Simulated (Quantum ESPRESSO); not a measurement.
# P2W (C2/m) in Quantum ESPRESSO: tuning mixing beta

Aim: find the choice of mixing beta that runs P2W fastest, at LDA. This setting moves, with any that are tied to it; all else stays.

Everything below comes from runs of Quantum ESPRESSO 7.5. Logs are shortened: lines on timing, memory, paths and dates and some standing lists are left out, and cuts for length are marked.

## (1) The structure

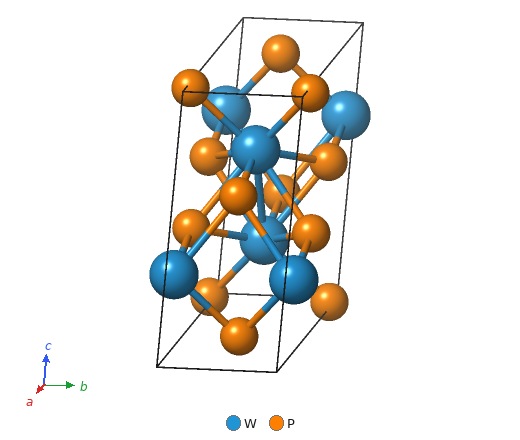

The structure, seen slightly off an axis (tungsten blue, phosphorus orange).

## (2) With mixing beta 0.05

The input, pw.in:

```
&CONTROL
  calculation = 'scf'
  prefix = 'pwscf'
  outdir = './tmp'
  pseudo_dir = './pseudo'
  tprnfor = .true.
  tstress = .true.
  disk_io = 'nowf'
/
&SYSTEM
  ibrav = 0
  nat = 6
  ntyp = 2
  ecutwfc = 70
  nbnd = 33
  occupations = 'smearing'
  smearing = 'mv'
  degauss = 0.00999582
/
&ELECTRONS
  conv_thr = 1.2d-09
  electron_maxstep = 80
  mixing_beta = 0.05
/
ATOMIC_SPECIES
W    183.8400 W.upf
P     30.9738 P.upf
CELL_PARAMETERS angstrom
   4.2500000000   -1.5840000000    0.0000000000
   4.2500000000    1.5840000000    0.0000000000
  -3.6613405039    0.0000000000    6.5065921737
ATOMIC_POSITIONS crystal
W      0.1582000000    0.1582000000    0.7065000000
W      0.8418000000    0.8418000000    0.2935000000
P      0.4012000000    0.4012000000    0.6032000000
P      0.5988000000    0.5988000000    0.3968000000
P      0.8620000000    0.8620000000    0.9759000000
P      0.1380000000    0.1380000000    0.0241000000
K_POINTS automatic
9 9 4 0 0 0
```

Potentials or basis: PseudoDojo 0.4.1 SR LDA standard.

Run with:

```
$ OMP_NUM_THREADS=1 mpirun -n 8 pw.x -nk 4 -in pw.in > pw.out
```

pw.out:

```text
This program is part of the open-source Quantum ESPRESSO suite
     for quantum simulation of materials; please cite
[... 6 lines left out ...]
     using ibrav=0 with symmetry is DISCOURAGED, use correct ibrav instead

     K-points division:     npool     =       4
     Subspace diagonalization in iterative solution of the eigenvalue problem:
     a serial algorithm will be used

     --------------------
     sticks:   dense  smooth     PW     G-vecs:    dense   smooth      PW
     Min         530     530    163                23349    23349    4047
     Max         531     531    164                23354    23354    4048
     Sum        1061    1061    327                46703    46703    8095

     Using Slab Decomposition

     bravais-lattice index     =            0
     lattice parameter (alat)  =       8.5710  a.u.
     unit-cell volume          =     591.1862 (a.u.)^3
     number of atoms/cell      =            6
     number of atomic types    =            2
     number of electrons       =        48.00
     number of Kohn-Sham states=           33
     kinetic-energy cutoff     =      70.0000  Ry
     charge density cutoff     =     280.0000  Ry
     scf convergence threshold =      1.2E-09
     mixing beta               =       0.0500
     number of iterations used =            8  plain     mixing
     Exchange-correlation= SLA  PW   NOGX NOGC
                           (   1   4   0   0   0   0   0)

     celldm(1)=   8.571019  celldm(2)=   0.000000  celldm(3)=   0.000000
     celldm(4)=   0.000000  celldm(5)=   0.000000  celldm(6)=   0.000000

     crystal axes: (cart. coord. in units of alat)
               a(1) = (   0.937034  -0.349238   0.000000 )
               a(2) = (   0.937034   0.349238   0.000000 )
               a(3) = (  -0.807247   0.000000   1.434564 )

     reciprocal axes: (cart. coord. in units 2 pi/alat)
               b(1) = (  0.533599 -1.431688  0.300263 )
               b(2) = (  0.533599  1.431688  0.300263 )
               b(3) = ( -0.000000  0.000000  0.697076 )

     PseudoPot. # 1 for W  read from file:
     W.upf
     Pseudo is Norm-conserving + core correction, Zval = 14.0
     Generated using ONCVPSP code by D. R. Hamann
     Using radial grid of 1380 points,  8 beta functions with:
                l(1) =   0
                l(2) =   0
                l(3) =   1
                l(4) =   1
                l(5) =   2
                l(6) =   2
                l(7) =   3
                l(8) =   3

     PseudoPot. # 2 for P  read from file:
     P.upf
     Pseudo is Norm-conserving + core correction, Zval =  5.0
     Generated using ONCVPSP code by D. R. Hamann
     Using radial grid of 1298 points,  6 beta functions with:
                l(1) =   0
                l(2) =   0
                l(3) =   1
                l(4) =   1
                l(5) =   2
                l(6) =   2

     atomic species   valence    mass     pseudopotential
     W                14.00   183.84000     W ( 1.00)
     P                 5.00    30.97380     P ( 1.00)

      4 Sym. Ops., with inversion, found

   Cartesian axes

     site n.     atom                  positions (alat units)
         1        W      tau(   1) = (  -0.2738426   0.0000000   1.0135197  )
         2        W      tau(   2) = (   1.3406634   0.0000000   0.4210446  )
         3        P      tau(   3) = (   0.2649446  -0.0000000   0.8653292  )
         4        P      tau(   4) = (   0.8018763   0.0000000   0.5692351  )
         5        P      tau(   5) = (   0.8276541   0.0000000   1.3999913  )
         6        P      tau(   6) = (   0.2391667   0.0000000   0.0345730  )

     number of k points=    95  Marzari-Vanderbilt smearing, width (Ry)=  0.0100
                       cart. coord. in units 2pi/alat
        k(    1) = (   0.0000000   0.0000000   0.0000000), wk =   0.0061728
        k(    2) = (   0.0000000   0.0000000   0.1742689), wk =   0.0123457
        k(    3) = (   0.0000000   0.0000000  -0.3485379), wk =   0.0061728
        k(    4) = (   0.0592887   0.1590764   0.0333625), wk =   0.0246914
        k(    5) = (   0.0592887   0.1590764   0.2076314), wk =   0.0246914
        k(    6) = (   0.0592887   0.1590764  -0.3151754), wk =   0.0246914
[... 87 lines left out ...]
        k(   94) = (  -0.0000000  -1.2726116   0.1742689), wk =   0.0246914
        k(   95) = (  -0.0000000  -1.2726116  -0.3485379), wk =   0.0123457

     Dense  grid:    46703 G-vectors     FFT dimensions: (  45,  45,  75)

     Initial potential from superposition of free atoms

     starting charge      47.9987, renormalised to      48.0000
     Starting wfcs are   36 randomized atomic wfcs

     Self-consistent Calculation

     iteration #  1     ecut=    70.00 Ry     beta= 0.05
     Davidson diagonalization with overlap
     ethr =  1.00E-02,  avg # of iterations =  3.7

     Threshold (ethr) on eigenvalues was too large:
     Diagonalizing with lowered threshold

     Davidson diagonalization with overlap
     ethr =  2.31E-04,  avg # of iterations =  6.3

     total energy              =    -359.58178775 Ry
     estimated scf accuracy    <       0.11853419 Ry
[... 19 lines left out ...]
     total energy              =    -359.55131626 Ry
     estimated scf accuracy    <       0.01218074 Ry

     iteration #  5     ecut=    70.00 Ry     beta= 0.05
     Davidson diagonalization with overlap
     c_bands:  1 eigenvalues not converged
     ethr =  2.54E-05,  avg # of iterations =  5.1

     total energy              =    -359.55093964 Ry
     estimated scf accuracy    <       0.00519930 Ry

     iteration #  6     ecut=    70.00 Ry     beta= 0.05
     Davidson diagonalization with overlap
     c_bands:  1 eigenvalues not converged
     ethr =  1.08E-05,  avg # of iterations =  4.8

     total energy              =    -359.55097783 Ry
     estimated scf accuracy    <       0.00316535 Ry

     iteration #  7     ecut=    70.00 Ry     beta= 0.05
     Davidson diagonalization with overlap
     ethr =  6.59E-06,  avg # of iterations =  2.2

     total energy              =    -359.55168922 Ry
     estimated scf accuracy    <       0.00102197 Ry

     iteration #  8     ecut=    70.00 Ry     beta= 0.05
     Davidson diagonalization with overlap
     c_bands:  1 eigenvalues not converged
     ethr =  2.13E-06,  avg # of iterations =  1.9

     total energy              =    -359.55134646 Ry
     estimated scf accuracy    <       0.00081022 Ry

     iteration #  9     ecut=    70.00 Ry     beta= 0.05
     Davidson diagonalization with overlap
     ethr =  1.69E-06,  avg # of iterations =  2.3
[... 74 lines left out ...]
     iteration # 20     ecut=    70.00 Ry     beta= 0.05
     Davidson diagonalization with overlap
     ethr =  9.57E-12,  avg # of iterations =  2.5

     End of self-consistent calculation

          k = 0.0000 0.0000 0.0000 (  5853 PWs)   bands (ev):

   -58.7993 -58.7861 -23.2518 -23.0222 -23.0138 -22.9967 -22.9887 -22.9795
     0.0208   2.3747   4.5417   6.8895   7.6712   8.7823   9.0230  11.6579
    11.8726  11.8741  12.1356  12.4399  13.1114  13.2733  13.7086  15.1029
    15.8454  16.4482  17.1886  18.3680  19.0171  19.3490  19.9507  19.9789
    20.0775
[... 747 lines left out ...]
   -58.7981 -58.7850 -23.2469 -23.0448 -23.0324 -23.0171 -22.9948 -22.9786
     2.1154   2.3385   3.4848   4.1444   7.9483   8.4403  11.2284  11.3747
    11.8999  12.1609  12.1627  13.0212  13.1300  13.6920  14.2640  14.4159
    16.1635  16.3550  17.3759  17.6600  18.0689  18.4436  18.5761  19.1116
    20.0037

     the Fermi energy is    15.4188 ev

!    total energy              =    -359.55148770 Ry
     estimated scf accuracy    <          6.9E-10 Ry
     smearing contrib. (-TS)   =       0.00004451 Ry
     internal energy E=F+TS    =    -359.55153221 Ry

     The total energy is F=E-TS. E is the sum of the following terms:
     one-electron contribution =     -71.58341761 Ry
     hartree contribution      =      60.36850934 Ry
     xc contribution           =     -82.85309091 Ry
     ewald contribution        =    -265.48353303 Ry

     convergence has been achieved in  20 iterations

     Forces acting on atoms (cartesian axes, Ry/au):

     atom    1 type  1   force =    -0.00183773    0.00000000   -0.00092537
     atom    2 type  1   force =     0.00183773   -0.00000000    0.00092537
     atom    3 type  2   force =     0.00175377   -0.00000000   -0.00699811
     atom    4 type  2   force =    -0.00175377    0.00000000    0.00699811
     atom    5 type  2   force =    -0.00456510    0.00000000   -0.00421811
     atom    6 type  2   force =     0.00456510    0.00000000    0.00421811

     Total force =     0.013778     Total SCF correction =     0.000045

     Computing stress (Cartesian axis) and pressure

          total   stress  (Ry/bohr**3)                   (kbar)     P=      -60.20
  -0.00043256   0.00000000   0.00001473          -63.63        0.00        2.17
   0.00000000  -0.00037609   0.00000000            0.00      -55.32        0.00
   0.00001473   0.00000000  -0.00041902            2.17        0.00      -61.64

=------------------------------------------------------------------------------=
   JOB DONE.
=------------------------------------------------------------------------------=
```

It took 3.4 min on 8 MPI ranks of Arm Neoverse N1, host not shared; peak memory 0.8 GiB.

What came out:

* Free energy: -4891.9472 eV
* Pressure: -6.0 GPa
* Largest force: 0.185 eV/Å
* Band gap on the k mesh: none (metal or under the smearing width)

## (3) With mixing beta 0.1

Edit pw.in of step 2 so:

```diff
@@ -22,3 +22,3 @@
   electron_maxstep = 80
-  mixing_beta = 0.05
+  mixing_beta = 0.1
 /
```

Potentials or basis: PseudoDojo 0.4.1 SR LDA standard.

Run with:

```
$ OMP_NUM_THREADS=1 mpirun -n 8 pw.x -nk 4 -in pw.in > pw.out
```

Wall time 3.1 min (8 MPI ranks of Arm Neoverse N1, host not shared); peak memory 0.8 GiB.

Results (log left out):

- Free energy: -4891.9472 eV
- Pressure: -6.0 GPa
- Largest force: 0.185 eV/Å
- Band gap on the k mesh: none (metal or under the smearing width)

## (4) With mixing beta 0.2

Edit pw.in of step 3 so:

```diff
@@ -22,3 +22,3 @@
   electron_maxstep = 80
-  mixing_beta = 0.1
+  mixing_beta = 0.2
 /
```

Run with:

```
$ OMP_NUM_THREADS=1 mpirun -n 8 pw.x -nk 4 -in pw.in > pw.out
```

It took 2.4 min on 8 MPI ranks of Arm Neoverse N1, host not shared; peak memory 0.8 GiB.

The run converged. Its results:

| Item | Value |
| --- | --- |
| Free energy | -4891.9472 eV |
| Pressure | -6.0 GPa |
| Largest force | 0.185 eV/Å |
| Band gap on the k mesh | none (metal or under the smearing width) |

## (5) With mixing beta 0.3

Edit pw.in of step 4 so:

```diff
@@ -22,3 +22,3 @@
   electron_maxstep = 80
-  mixing_beta = 0.2
+  mixing_beta = 0.3
 /
```

Run with:

```
$ OMP_NUM_THREADS=1 mpirun -n 8 pw.x -nk 4 -in pw.in > pw.out
```

It took 2.2 min on 8 MPI ranks of Arm Neoverse N1, host not shared; peak memory 0.8 GiB.

Results (log left out):

```
Free energy            : -4891.9472 eV
Pressure               : -6.0 GPa
Largest force          : 0.185 eV/Å
Band gap on the k mesh : none (metal or under the smearing width)
```

## (6) With mixing beta 0.5

Edit pw.in of step 5 so:

```diff
@@ -22,3 +22,3 @@
   electron_maxstep = 80
-  mixing_beta = 0.3
+  mixing_beta = 0.5
 /
```

Potentials or basis: PseudoDojo 0.4.1 SR LDA standard.

Run with:

```
$ OMP_NUM_THREADS=1 mpirun -n 8 pw.x -nk 4 -in pw.in > pw.out
```

Wall time 1.9 min (8 MPI ranks of Arm Neoverse N1, host not shared); peak memory 0.8 GiB.

Results (log left out):

- Free energy: -4891.9472 eV
- Pressure: -6.0 GPa
- Largest force: 0.185 eV/Å
- Band gap on the k mesh: none (metal or under the smearing width)

## (7) With mixing beta 0.7

Edit pw.in of step 6 so:

```diff
@@ -22,3 +22,3 @@
   electron_maxstep = 80
-  mixing_beta = 0.5
+  mixing_beta = 0.7
 /
```

Run with:

```
$ OMP_NUM_THREADS=1 mpirun -n 8 pw.x -nk 4 -in pw.in > pw.out
```

Run time: 2 min. Hardware: 8 MPI ranks of Arm Neoverse N1, host not shared; peak memory 0.8 GiB.

It converged, with:

| Quantity | Value |
| --- | --- |
| Free energy | -4891.9472 eV |
| Pressure | -6.0 GPa |
| Largest force | 0.185 eV/Å |
| Band gap on the k mesh | none (metal or under the smearing width) |

## (8) With mixing beta 0.9

Edit pw.in of step 7 so:

```diff
@@ -22,3 +22,3 @@
   electron_maxstep = 80
-  mixing_beta = 0.7
+  mixing_beta = 0.9
 /
```

Run with:

```
$ OMP_NUM_THREADS=1 mpirun -n 8 pw.x -nk 4 -in pw.in > pw.out
```

Wall time 2.2 min (8 MPI ranks of Arm Neoverse N1, host not shared); peak memory 0.8 GiB.

The run converged. Its results:

| Property | Result |
| --- | --- |
| Free energy | -4891.9472 eV |
| Pressure | -6.0 GPa |
| Largest force | 0.185 eV/Å |
| Band gap on the k mesh | none (metal or under the smearing width) |

## (9) Result

| mixing beta | energy less the last converged row (meV/atom) | SCF cycles | wall time (s) |
| --- | --- | --- | --- |
| 0.05 | 0.00 | 20 | 200 |
| 0.1 | 0.00 | 18 | 180 |
| 0.2 | 0.00 | 13 | 140 |
| 0.3 | 0.00 | 12 | 130 |
| 0.5 | 0.00 | 10 | 120 |
| 0.7 | 0.00 | 10 | 120 |
| 0.9 | 0.00 | 11 | 130 |

Fastest here: 0.5 (120 s), level within noise with 0.3, 0.7, 0.9; slowest of those that converged: 0.05 (200 s). These are single runs, one after another on one machine, so differences under about a fifth mean little.
